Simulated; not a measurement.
Start from this file.

```
Ti Al
1.0
     5.38807    0.00000    0.00000
    -2.69404    4.66621    0.00000
     0.00000    0.00000    6.80456
Ti Al
3 9
Direct
  0.33333 0.66667 0.66356
  0.00000 0.00000 0.99689
  0.66667 0.33333 0.33022
  0.51335 0.52359 0.00104
  0.47641 0.98976 0.00104
  0.01024 0.48665 0.00104
  0.18001 0.85692 0.33437
  0.14308 0.32310 0.33437
  0.67690 0.81999 0.33437
  0.84668 0.19025 0.66770
  0.80975 0.65643 0.66770
  0.34357 0.15332 0.66770
```

Give a crystallographic description of this input.

Answer. Its composition is TiAl₃. Space group R3 (No. 146), lattice rhombohedral (trigonal R). In the cell are 3 Ti, 9 Al, which makes 3 formula units. The neighbours of Ti are twelve Al in a distorted cuboctahedral arrangement at 2.60 to 2.79 Å. The neighbours of Al are eight Al and four Ti (2.62 to 2.85 Å to Al, 2.60 to 2.79 Å to Ti). The bonds build a three-dimensional framework.

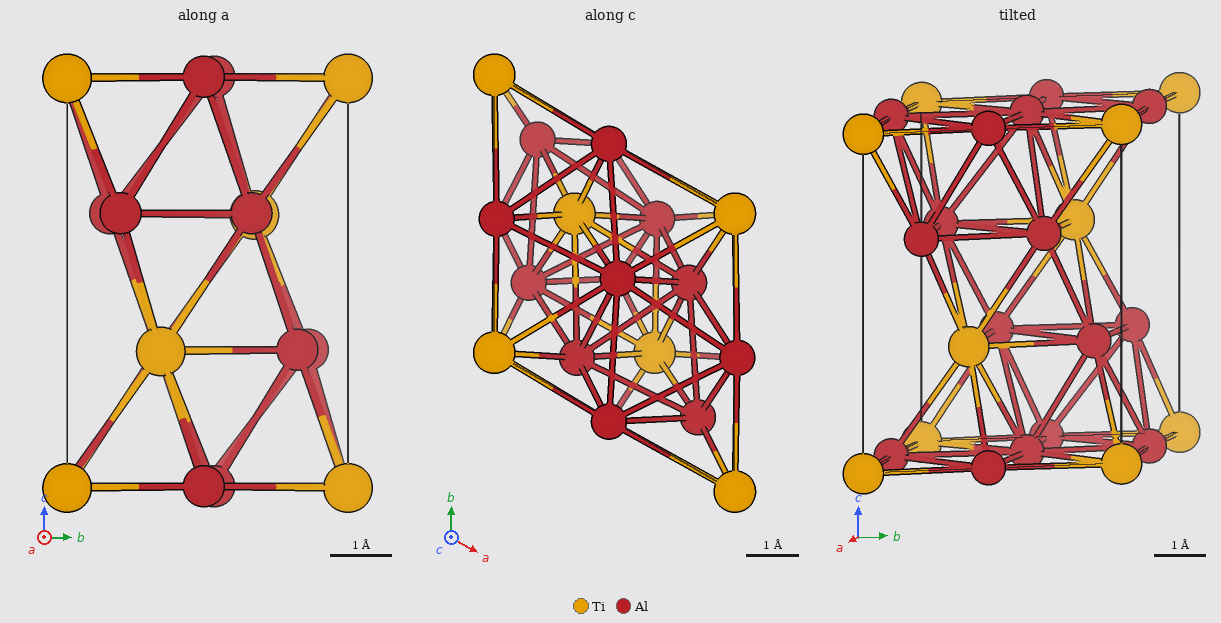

The crystal in a ball-and-stick representation, seen along the a axis, along the c axis and slightly off an axis. The frame is the conventional unit cell; atoms at its boundary are shown with their periodic copies.

The structure comes from a structure listed in the Materials Project. The cell was then strained or its atoms displaced on purpose. It was run through an electronic-structure code as a DFT input.

At this level of theory the cell isn't at rest (compressed, at 14 GPa and force components up to 1.0 eV/Å), so its distances can differ from those at equilibrium, the more so the softer the solid.

Timing: the PBE single point behind this (4 atoms in its input) needed 29 s on one thread (processor not recorded). Command: `dft run input.yaml --threads 1 --pin off --max-ram 1331MiB --backend cpu --events-out ev --progress --plain --runs-dir out`. The program was a development build.
